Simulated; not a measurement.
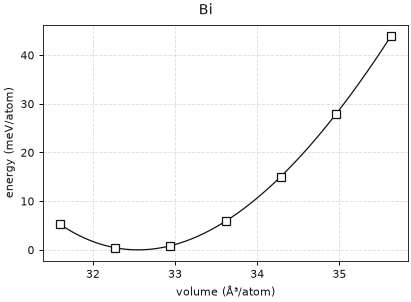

The figure shows the energy against volume for Bi, space group P2/m (No. 10).

Structure:
```cif
data_structure
_symmetry_space_group_name_H-M 'P 1'
_symmetry_Int_Tables_number 1
_cell_length_a 3.2384
_cell_length_b 3.2216
_cell_length_c 6.4444
_cell_angle_alpha 90.000
_cell_angle_beta 90.715
_cell_angle_gamma 90.000
_cell_volume 67.23
loop_
_atom_site_label
_atom_site_type_symbol
_atom_site_fract_x
_atom_site_fract_y
_atom_site_fract_z
_atom_site_occupancy
Bi1 Bi 0.54425 0.00000 0.74958 1
Bi2 Bi 0.45575 0.00000 0.25042 1
```

Calculation: all-electron LAPW DFT, no spin polarisation; energies at scaled volumes of the given cell, shape and fractions fixed, counted from the fit's minimum, third-order Birch-Murnaghan fit. Level: LDA.

- k mesh: 8×8×4
- occupations: Fermi–Dirac
- smearing width: 0.05 eV
- potentials: all electron LAPW, scalar relativistic
- program settings: basis error eV/atom 0.001

This calculation gives: equilibrium volume 32.55 Å³/atom and bulk modulus 57.4 GPa.

Now the level changes from LDA to PBEsol. The second calculation uses k mesh 8×8×4. What happens?

The equilibrium volume rises from 32.55 to 33.34 Å³/atom (+2.4 %) and the bulk modulus falls from 57.4 to 53.8 GPa (−6.3 %).

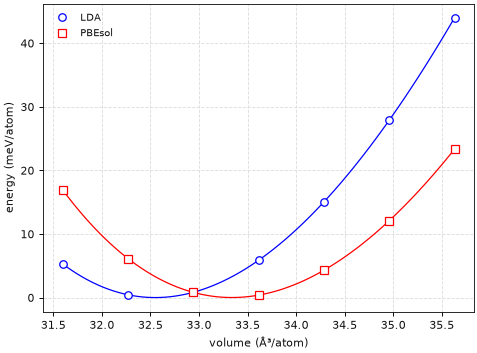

The two results together.

For both, limits of the calculation: spin-orbit coupling left out, heavy elements; the atomic fractions, and in a volume scan the shape, are frozen while scaling, which makes layered, chain and framework solids too stiff.

V0 and the bulk modulus come from third-order Birch–Murnaghan fits.

Wall times with 2 atoms in the input: LDA equation of state, 2.4 min; PBEsol equation of state, 2.5 min. They ran on one thread of Intel Xeon Platinum 8488C (Sapphire Rapids). Each time covers all that its run computed. The hosts were shared, and the program was a development build.
